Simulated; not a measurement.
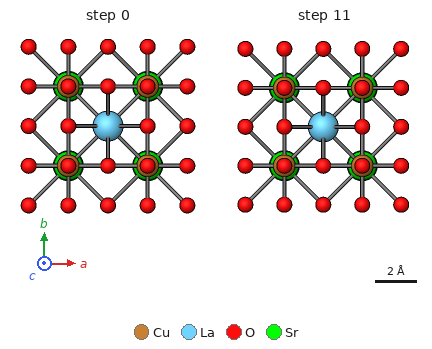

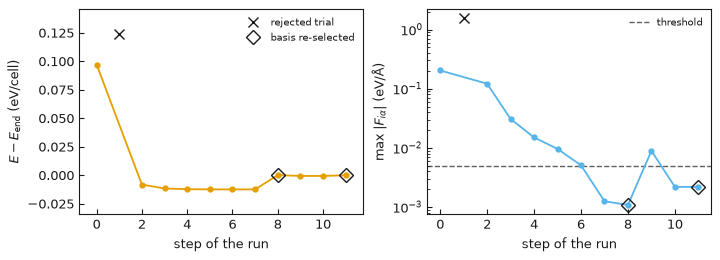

First and last geometry of a relaxation of a crystal of SrLaCuO$_{4}$ (set up in I4mm), with the history of the run. Style: ball-and-stick. Shown: the conventional cell (2 times the calculation's cell), along the c axis. Lengths and directions refer to the drawn axes.

The calculation used DFT PBEsol+U, scalar-relativistic, plane waves, PAW.

The input:
```yaml
crystal:
  lattice:
    - [-1.94134116, 1.94134116, 6.30434391]
    - [1.94134116, -1.94134116, 6.30434391]
    - [1.94134116, 1.94134116, -6.30434391]
  atoms:
    - { symbol: Cu, position: [0.001915, 0.001915, 0.0] }
    - { symbol: La, position: [0.360233, 0.360233, 0.0] }
    - { symbol: O, position: [0.994443, 0.494443, 0.5] }
    - { symbol: O, position: [0.494443, 0.994443, 0.5] }
    - { symbol: O, position: [0.835497, 0.835497, 0.0] }
    - { symbol: O, position: [0.173851, 0.173851, 0.0] }
    - { symbol: Sr, position: [0.639618, 0.639618, 0.0] }
basis:
  ecutwfc: 420
kpoints:
  mp_grid: { grid: [12, 12, 12] }
hamiltonian:
  xc: pbesol
  hubbard: { sites: [{ species: Cu, l: d, u_eff: 4.0 }] }
scf:
  occupations: { method: gaussian, width: 0.05 }
output:
  forces: true
  stress: true
  eigenvalues: true
relax:
  adjacent_minimum: "off"
  f_tol: 0.005
  max_steps: 80
  cell: { stress_tol: 0.05 }
```

Run as
```bash
dft run input.yaml --threads 8 --pin off --max-ram 14336MiB --backend cpu --events-out ev --progress --plain --runs-dir out
```

### Did the run converge, and what did it change?

It converged. O5 moves most relative to the cell: 0.012 Å along −c. By element the largest moves are O 0.012 Å, Cu 0.010 Å, Sr 0.007 Å. La stays in place. The drawn cell changes as follows: a = b 3.883 → 3.813 Å (−1.8 %), c 12.609 → 12.440 Å (−1.3 %); the volume changes by −4.8 %. Among the contacts that change: Cu1–Sr7 3.248 → 3.186 Å, La2–Sr7 3.523 → 3.469 Å, O3–Sr7 2.668 → 2.618 Å, Cu1–La2 3.276 → 3.227 Å. The space group stays I4mm (No. 107). Over 8 accepted moves (11 points after the start) the energy falls by 97.2 meV per cell of the calculation. Largest force component: 0.2 eV/Å at the start, 0.0022 eV/Å at the end. The pressure goes from −6.45 to 0.00 GPa. The line search rejected the trial step at point 1 of the run, counted from 0. At 2 points the geometry stayed and the basis and grid were re-selected for the new cell (energy shift of 12.5 meV per cell of the calculation at most each time). The run took 4.4 min on 8 threads of Arm Neoverse N1, with other jobs on the host, peak memory 1.3 GiB.
